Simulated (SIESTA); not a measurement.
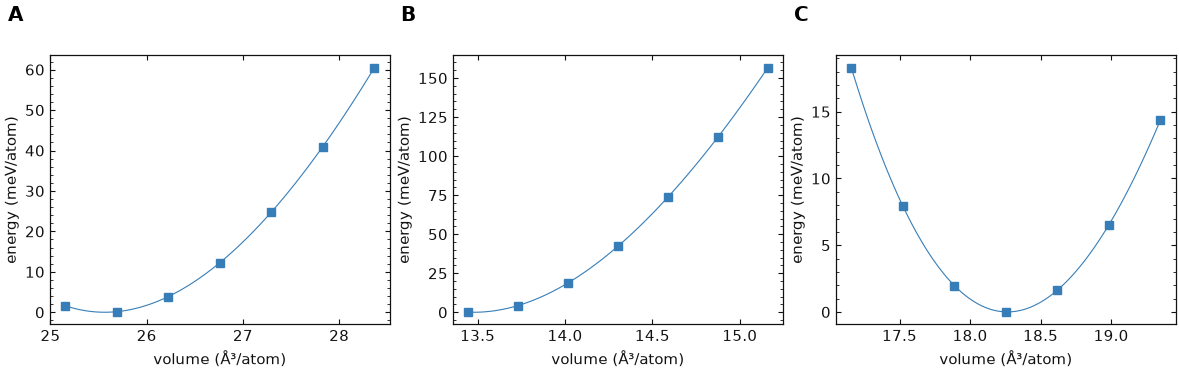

Each panel shows the energy against volume for one of these solids: Ge, Cmcm (No. 63); Rh, P6_3/mmc (No. 194); TiTe₂, P-3m1 (No. 164).

Method: DFT in numerical atomic orbitals with pseudopotentials, no spin polarisation; energies at scaled volumes of the given cell, shape and fractions fixed, counted from the fit's minimum, third-order Birch-Murnaghan fit (SIESTA 5.4.2). Level: LDA.

> Which panel belongs to which solid?

A is TiTe₂ (energy from 0.14 meV/atom to 60.49 meV/atom, V0 25.56 Å³/atom, B0 76.3 GPa); B is Rh (energy from 0 meV/atom to 157 meV/atom, V0 13.48 Å³/atom, B0 304 GPa); C is Ge (energy from −0.02 meV/atom to 18.30 meV/atom, V0 18.27 Å³/atom, B0 78.8 GPa).

For Ge, limits of the calculation: mulliken charges mean little with such far-reaching orbitals; the atomic fractions, and in a volume scan the shape, are frozen while scaling, which makes layered, chain and framework solids too stiff.

For Rh, limits of the calculation: the fit and the printed pressures may not fully agree, or the minimum may lie near the end of the range; mulliken charges mean little with such far-reaching orbitals; the atomic fractions, and in a volume scan the shape, are frozen while scaling, which makes layered, chain and framework solids too stiff.

For TiTe₂, limits of the calculation: mulliken charges mean little with such far-reaching orbitals; the atomic fractions, and in a volume scan the shape, are frozen while scaling, which makes layered, chain and framework solids too stiff.

Time and hardware: 3 timed runs behind this (LDA equation of state; inputs of 2 to 3 atoms) needed 4.3 to 13 min of wall time each, on one thread of various AMD EPYC, Arm Neoverse and Intel Xeon processors. The hosts were shared with other jobs.
